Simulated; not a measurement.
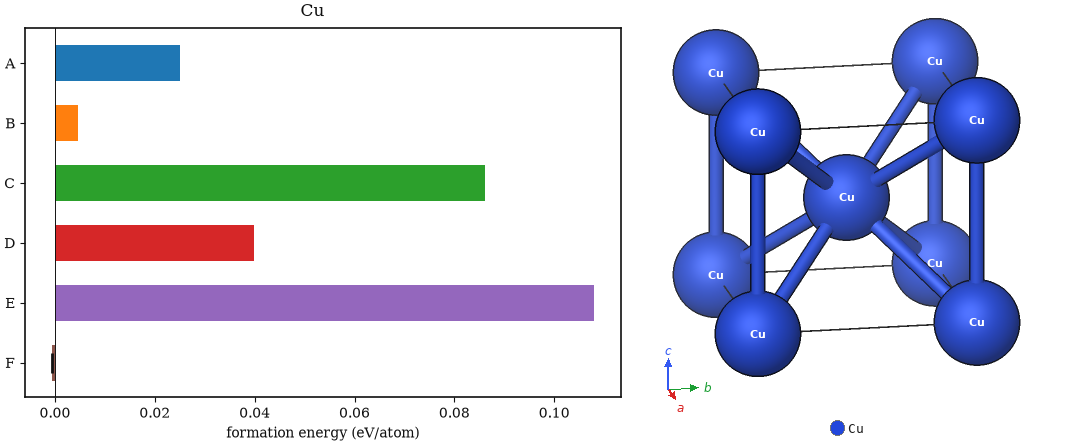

The picture above shows the formation energies of the crystals made by putting other elements on the sites of Cu for Cu, space group I4/mmm (No. 139). The labels are replaced by letters. In alphabetical order the cases are: Ag; Ba; Co; Ni; Pb; Tl. The conventional cell is drawn beside the plot.

Starting cell:
```yaml
crystal:
  lattice:
    - [-1.44510, 1.44510, 1.36000]
    - [1.44510, -1.44510, 1.36000]
    - [1.44510, 1.44510, -1.36000]
  atoms:
    - { symbol: Cu, position: [0.00000, 0.00000, 0.00000] }
```

Computed with an electronic-structure code: elements put in turn on all sites of one element of the given relaxed cell, each crystal relaxed again keeping its symmetry; energy over elements is per atom, over the elements' standard states; plane waves with PAW datasets, Γ-centred k mesh; energies extrapolated to zero smearing. Level: PBEsol.

```csv
setting,value
wave cutoff,420 eV
```

Crystals with magnetic elements were run with spin.

**Which letter stands for which element in place of Cu?**

A: Pb (0.0250 eV/atom); B: Tl (0.0046 eV/atom); C: Ni (0.0862 eV/atom); D: Ag (0.0398 eV/atom); E: Co (0.1079 eV/atom); F: Ba (−0.0006 eV/atom).

Timing: 7 timed runs behind this (PBEsol cell relaxation) took 11 to 81 s of wall time each (median 15 s), on one thread of Intel Xeon 6975P-C (Granite Rapids). Launch command of the longest: `dft run input.yaml --threads 1 --pin off --max-ram 2560MiB --backend cpu --events-out ev --progress --plain --runs-dir out`. The hosts were shared with other jobs. The program was a development build.
